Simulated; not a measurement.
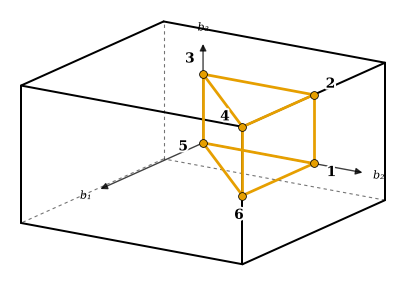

For Si, the geometry relaxed with DFT PBE, scalar-relativistic, plane waves, PAW; the starting structure was generated, so it need not be a known form of this composition: the first Brillouin zone of a primitive tetragonal lattice (tP; extended symbol tP1) is drawn with its special points numbered. Geometry calculated from the standardised cell; symmetry tolerance 0.002 Å.

a = 3.520 Å, b = 3.520 Å, c = 6.455 Å, α = 90.00°, β = 90.00°, γ = 90.00°.

Labels and path follow the convention of Hinuma et al. (2017), as computed by seekpath; the arrows show the directions of the reciprocal primitive vectors b₁, b₂, b₃, in which coordinates are given.

### Give the label and coordinates of each numbered point.

```json
{"no.": "1", "label": "X", "coordinates": "(0, 1/2, 0)"}
{"no.": "2", "label": "R", "coordinates": "(0, 1/2, 1/2)"}
{"no.": "3", "label": "Z", "coordinates": "(0, 0, 1/2)"}
{"no.": "4", "label": "A", "coordinates": "(1/2, 1/2, 1/2)"}
{"no.": "5", "label": "Γ", "coordinates": "(0, 0, 0)"}
{"no.": "6", "label": "M", "coordinates": "(1/2, 1/2, 0)"}
```

Time and hardware: the PBE cell relaxation behind this (4 atoms in its input) took 18 s on one thread of Intel Xeon 6975P-C (Granite Rapids), with a peak memory of 0.51 GiB. Launch command: `dft run input.yaml --threads 1 --pin off --max-ram 2048MiB --backend cpu --events-out ev --progress --plain --runs-dir out`. The host was shared, and the program was a development build.
